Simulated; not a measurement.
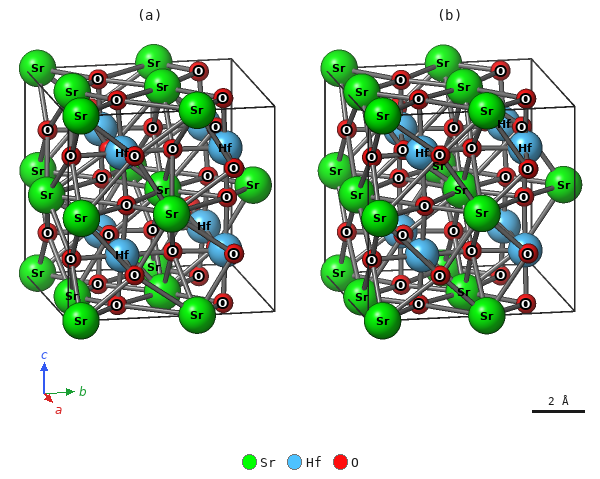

The structure of solid SrHfO₃ (set up in Cmcm) before (left) and after (right) a relaxation, at one scale.

A ball-and-stick model of the conventional cell (2 times the calculation's cell) (origin shifted), seen slightly off an axis. Lengths and directions refer to the drawn axes.

Level of theory: DFT, PBE, plane-wave PAW, default files, scalar-relativistic.

The input:
```yaml
crystal:
  lattice:
    - [4.08705, -4.0987, 0.0]
    - [4.08705, 4.0987, 0.0]
    - [0.0, 0.0, 8.1797]
  atoms:
    - { symbol: Sr, position: [0.062, 0.938, 0.25] }
    - { symbol: Sr, position: [0.938, 0.062, 0.75] }
    - { symbol: Sr, position: [0.499, 0.501, 0.25] }
    - { symbol: Sr, position: [0.501, 0.499, 0.75] }
    - { symbol: Hf, position: [0.0, 0.5, 0.0] }
    - { symbol: Hf, position: [0.0, 0.5, 0.5] }
    - { symbol: Hf, position: [0.5, 0.0, 0.0] }
    - { symbol: Hf, position: [0.5, 0.0, 0.5] }
    - { symbol: O, position: [0.015, 0.547, 0.25] }
    - { symbol: O, position: [0.985, 0.453, 0.75] }
    - { symbol: O, position: [0.547, 0.015, 0.75] }
    - { symbol: O, position: [0.453, 0.985, 0.25] }
    - { symbol: O, position: [0.759, 0.241, 0.041] }
    - { symbol: O, position: [0.241, 0.759, 0.541] }
    - { symbol: O, position: [0.241, 0.759, 0.959] }
    - { symbol: O, position: [0.759, 0.241, 0.459] }
    - { symbol: O, position: [0.274, 0.274, 0.0] }
    - { symbol: O, position: [0.726, 0.726, 0.5] }
    - { symbol: O, position: [0.726, 0.726, 0.0] }
    - { symbol: O, position: [0.274, 0.274, 0.5] }
kpoints:
  mp_grid: { grid: [4, 4, 3] }
scf:
  occupations: { method: fermi_dirac, width: 0.02 }
hamiltonian:
  xc: pbe
  pseudopotentials: { kind: paw }
output:
  forces: true
  stress: true
  populations: true
  efg:
    quadrupole_moments_barn: { Sr: 0.305, Hf: 3.365, O: -0.02558 }
    contact_densities: true
  write_density: true
  write_potential: true
  elf: true
  volumetric_format: npy
relax:
  f_tol: 0.02
  max_steps: 60
```

Command:
```bash
dft run input.yaml --threads 1 --pin off --max-ram 3072MiB --backend cpu --events-out ev --progress --plain --runs-dir out
```

### Summarise the run.

The largest moves, 0.41 Å, are those of Sr1 and Sr2. Sr1 goes along +b. By element the largest moves are Sr 0.41 Å, O 0.23 Å. Hf stays in place. The lattice vectors keep their values. Some distances before and after: Sr1–O13 3.015 → 2.498 Å, Sr1–Sr3 3.582 → 4.060 Å, Sr1–O12 3.536 → 3.256 Å, Sr1–O12 (another image) 2.279 → 2.542 Å. Among the angles between lasting bonds that change: Sr1–O12–Sr3 88.7° → 101.0°, Sr1–O17–Hf5 95.5° → 84.8°, Sr1–O12–Sr3 101.8° → 92.1°. The space group stays Cmcm (No. 63). After 4 geometry steps the energy has fallen by 98.1 meV per atom. Largest force component: 3.2 eV/Å at the start, 0.008 eV/Å at the end. The run took 2.2 min on 1 thread of Intel(R) Xeon(R) Platinum 8488C (Sapphire Rapids), with other jobs on the host, peak memory 0.89 GiB.
